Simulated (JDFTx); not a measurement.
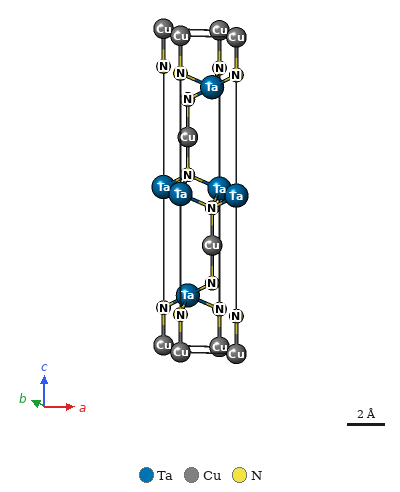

*The structure as given in the input (ball-and-stick view of the cell 3 times as large as that of the calculation, set on its symmetry axes, seen slightly off an axis). An atom can appear more than once, as a periodic image.*

Near neighbours in the periodic cell (some may lie outside the picture): Ta has 6 N at 1.99 Å; Cu has 2 N at 2.08 Å; N has 1 Cu at 2.08 Å and 3 Ta at 1.99 Å.

## Run report: TaCuN2, band-structure run

TaCuN2 (4 atoms in the cell), computed with Kohn-Sham DFT of a periodic cell, PBEsol, PseudoDojo-SR-PBEsol-0.4.1-standard, no spin polarisation (JDFTx 1.7.0 (patched build)).

The structure derives from an entry of the Crystallography Open Database.

Input
```
lattice \
    2.9630905634    -2.9630905634     0.0000000000 \
    1.7107411344     1.7107411344    -3.4214822689 \
   10.9843480538    10.9843480538    10.9843480538
coords-type Lattice
ion Ta     0.5000000000     0.5000000000     0.5000000000 1
ion Cu     0.0000000000     0.0000000000     0.0000000000 1
ion N      0.8810000000     0.8810000000     0.8810000000 1
ion N      0.1190000000     0.1190000000     0.1190000000 1

ion-species pseudo/Ta.upf
ion-species pseudo/Cu.upf
ion-species pseudo/N.upf
elec-cutoff 46 368
elec-ex-corr gga-PBEsol
elec-smearing Fermi 0.0018374661
elec-n-bands 29
electronic-minimize nIterations 30 energyDiffThreshold 1e-06
davidson-band-ratio 1.3
forces-output-coords Cartesian
include path.kpoints
symmetries none
fix-electron-density run.$VAR

dump-name bands.$VAR
dump End Ecomponents EigStats BandEigs Kpoints Forces
```

File path.kpoints
```
kpoint +0.0000000000 +0.0000000000 +0.0000000000 0.020000000000
kpoint +0.0714285714 +0.0000000000 +0.0000000000 0.020000000000
kpoint +0.1428571429 +0.0000000000 +0.0000000000 0.020000000000
kpoint +0.2142857143 +0.0000000000 +0.0000000000 0.020000000000
kpoint +0.2857142857 +0.0000000000 +0.0000000000 0.020000000000
kpoint +0.3571428571 +0.0000000000 +0.0000000000 0.020000000000
kpoint +0.4285714286 +0.0000000000 +0.0000000000 0.020000000000
kpoint +0.5000000000 +0.0000000000 +0.0000000000 0.020000000000
kpoint +0.5000000000 +0.0457093412 -0.0457093412 0.020000000000
kpoint +0.5000000000 +0.0914186823 -0.0914186823 0.020000000000
kpoint +0.5000000000 +0.1371280235 -0.1371280235 0.020000000000
kpoint +0.5000000000 +0.1828373646 -0.1828373646 0.020000000000
kpoint +0.8171626354 +0.5000000000 +0.1828373646 0.020000000000
kpoint +0.7775173059 +0.5000000000 +0.2224826941 0.020000000000
kpoint +0.7378719765 +0.5000000000 +0.2621280235 0.020000000000
kpoint +0.6982266471 +0.5000000000 +0.3017733529 0.020000000000
kpoint +0.6585813177 +0.5000000000 +0.3414186823 0.020000000000
kpoint +0.6189359883 +0.5000000000 +0.3810640117 0.020000000000
kpoint +0.5792906588 +0.5000000000 +0.4207093412 0.020000000000
kpoint +0.5396453294 +0.5000000000 +0.4603546706 0.020000000000
kpoint +0.5000000000 +0.5000000000 +0.5000000000 0.020000000000
kpoint +0.3333333333 +0.3333333333 +0.3333333333 0.020000000000
kpoint +0.1666666667 +0.1666666667 +0.1666666667 0.020000000000
kpoint +0.0000000000 +0.0000000000 +0.0000000000 0.020000000000
kpoint +0.0379354091 +0.0000000000 -0.0379354091 0.020000000000
kpoint +0.0758708183 +0.0000000000 -0.0758708183 0.020000000000
kpoint +0.1138062274 +0.0000000000 -0.1138062274 0.020000000000
kpoint +0.1517416366 +0.0000000000 -0.1517416366 0.020000000000
kpoint +0.1896770457 +0.0000000000 -0.1896770457 0.020000000000
kpoint +0.2276124549 +0.0000000000 -0.2276124549 0.020000000000
kpoint +0.2655478640 +0.0000000000 -0.2655478640 0.020000000000
kpoint +0.3034832732 +0.0000000000 -0.3034832732 0.020000000000
kpoint +0.3414186823 +0.0000000000 -0.3414186823 0.020000000000
kpoint +0.6585813177 +0.3414186823 +0.0000000000 0.020000000000
kpoint +0.6189359883 +0.3810640117 +0.0000000000 0.020000000000
kpoint +0.5792906588 +0.4207093412 +0.0000000000 0.020000000000
kpoint +0.5396453294 +0.4603546706 +0.0000000000 0.020000000000
kpoint +0.5000000000 +0.5000000000 +0.0000000000 0.020000000000
kpoint +0.6585813177 +0.6585813177 +0.1828373646 0.020000000000
kpoint +0.6387586530 +0.6387586530 +0.2224826941 0.020000000000
kpoint +0.6189359883 +0.6189359883 +0.2621280235 0.020000000000
kpoint +0.5991133235 +0.5991133235 +0.3017733529 0.020000000000
kpoint +0.5792906588 +0.5792906588 +0.3414186823 0.020000000000
kpoint +0.5594679941 +0.5594679941 +0.3810640117 0.020000000000
kpoint +0.5396453294 +0.5396453294 +0.4207093412 0.020000000000
kpoint +0.5198226647 +0.5198226647 +0.4603546706 0.020000000000
kpoint +0.5000000000 +0.5000000000 +0.5000000000 0.020000000000
kpoint +0.5000000000 +0.0000000000 +0.0000000000 0.020000000000
kpoint +0.6585813177 +0.1707093412 +0.1707093412 0.020000000000
kpoint +0.8171626354 +0.3414186823 +0.3414186823 0.020000000000
```

Hardware: 1 thread of Arm Neoverse V2, 24 GiB of memory available, shared host.

Run as:
```bash
jdftx -c 1 -i bands.in -o bands.out
```

Log
```
*************** JDFTx 1.7.0 (patched build) ***************

Input parsed successfully to the following command list (including defaults):
[... the input with its defaults ...]

---------- Initializing the Grid ----------
R =
[      2.96309     -2.96309            0  ]
[      1.71074      1.71074     -3.42148  ]
[      10.9843      10.9843      10.9843  ]
unit cell volume = 334.083
G =
[    1.06024   0.612131   0.190671  ]
[   -1.06024   0.612131   0.190671  ]
[ -1.40067e-17   -1.22426   0.190671  ]
Minimum fftbox size, Smin = [  100  100  100  ]
Chosen fftbox size, S = [  100  100  100  ]

---------- Initializing tighter grid for wavefunction operations ----------
R =
[      2.96309     -2.96309            0  ]
[      1.71074      1.71074     -3.42148  ]
[      10.9843      10.9843      10.9843  ]
unit cell volume = 334.083
G =
[    1.06024   0.612131   0.190671  ]
[   -1.06024   0.612131   0.190671  ]
[ -1.40067e-17   -1.22426   0.190671  ]
Minimum fftbox size, Smin = [  72  72  72  ]
Chosen fftbox size, S = [  72  72  72  ]

---------- Exchange Correlation functional ----------
Initalized PBEsol GGA exchange.
Initalized PBEsol GGA correlation.

---------- Setting up pseudopotentials ----------
Width of ionic core gaussian charges (only for fluid interactions / plotting) set to 0

Reading pseudopotential file 'pseudo/Ta.upf':
  'Ta' pseudopotential, 'PBESOL' functional
  Generated using ONCVPSP code by D. R. Hamann
  13 valence electrons, 4 orbitals, 8 projectors, 1001 radial grid points, with lMax = 3
    5S    l: 0   occupation:  2.0   eigenvalue: -2.683866
    5P    l: 1   occupation:  6.0   eigenvalue: -1.448529
    5D    l: 2   occupation:  3.0   eigenvalue: -0.133056
    6S    l: 0   occupation:  2.0   eigenvalue: -0.201047
  Core radius for overlap checks: 2.22 bohrs.

Reading pseudopotential file 'pseudo/Cu.upf':
  'Cu' pseudopotential, 'PBESOL' functional
  Generated using ONCVPSP code by D. R. Hamann
  19 valence electrons, 4 orbitals, 6 projectors, 1001 radial grid points, with lMax = 2
    3S    l: 0   occupation:  2.0   eigenvalue: -4.204292
    3P    l: 1   occupation:  6.0   eigenvalue: -2.645923
    3D    l: 2   occupation: 10.0   eigenvalue: -0.185942
    4S    l: 0   occupation:  1.0   eigenvalue: -0.169360
  Core radius for overlap checks: 1.70 bohrs.

Reading pseudopotential file 'pseudo/N.upf':
  'N' pseudopotential, 'PBESOL' functional
  Generated using ONCVPSP code by D. R. Hamann
  5 valence electrons, 2 orbitals, 4 projectors, 1001 radial grid points, with lMax = 1
    2S    l: 0   occupation:  2.0   eigenvalue: -0.678237
    2P    l: 1   occupation:  3.0   eigenvalue: -0.258576
  Core radius for overlap checks: 1.31 bohrs.

Initialized 3 species with 4 total atoms.

Folded 50 k-points by 1x1x1 to 50 k-points.

---------- Setting up k-points, bands, fillings ----------
No reducable k-points.
Computing the number of bands and number of electrons
Calculating initial fillings.
nElectrons:  42.000000   nBands: 29   nStates: 50

----- Setting up reduced wavefunction bases (one per k-point) -----
average nbasis = 4974.080 , ideal nbasis = 4978.351

---------- Setting up ewald sum ----------
Optimum gaussian width for ewald sums = 2.418569 bohr.
Real space sum over 2197 unit cells with max indices [  6  6  6  ]
Reciprocal space sum over 6859 terms with max indices [  9  9  9  ]

---------- Allocating electronic variables ----------
Reading n from file 'run.n' ... done
Initializing wave functions:  linear combination of atomic orbitals
Note: number of bands (29) exceeds available atomic orbitals (28)

----------- Band structure minimization -------------
Minimization will be done independently for each quantum number.

---- Minimization of quantum number:     0  [ +0.0000000 +0.0000000 +0.0000000 ]  0.040000000 ----
BandDavidson: Iter:   0  Eband: -0.170392106653938
BandDavidson: Iter:   1  Eband: -0.190020151591083  dEband: -1.962804e-02
BandDavidson: Iter:   2  Eband: -0.194925528937676  dEband: -4.905377e-03
BandDavidson: Iter:   3  Eband: -0.196838754019551  dEband: -1.913225e-03
[... 650 lines of inner loops ...]
BandDavidson: Iter:   8  Eband: -0.198777999154146  dEband: -1.372496e-06
BandDavidson: Iter:   9  Eband: -0.198778339277770  dEband: -3.401236e-07
BandDavidson: Converged (dEband<1.000000e-06)
	FillingsUpdate:  mu: +0.486089404  nElectrons: 42.000000

Dumping 'bands.eigStats' ...
	eMin: -3.626105 at state 23 ( [ +0.000000 +0.000000 +0.000000 ] spin 0 )
	HOMO: +0.469311 at state 46 ( [ +0.500000 +0.500000 +0.500000 ] spin 0 )
	mu  : +0.486089
	LUMO: +0.500773 at state 40 ( [ -0.381064 -0.381064 +0.262128 ] spin 0 )
	eMax: +0.912057 at state 17 ( [ -0.381064 +0.500000 +0.381064 ] spin 0 )
	HOMO-LUMO gap: +0.031462
	Optical gap  : +0.051222 at state 9 ( [ +0.500000 +0.091419 -0.091419 ] spin 0 )
Done!
```

Results in brief

| quantity | value |
| --- | --- |
| outcome | converged |
| space group (tolerance 0.01 Å) | R-3m (166) |
| electrons treated | 42 |
| gap on the band path | 0.86 eV |
| wall time | 3 min |
| peak memory | 0.3 GiB |

Remarks

Points of doubt noted for this run: coarse mesh. Spin–orbit coupling is left out, which matters for Ta.
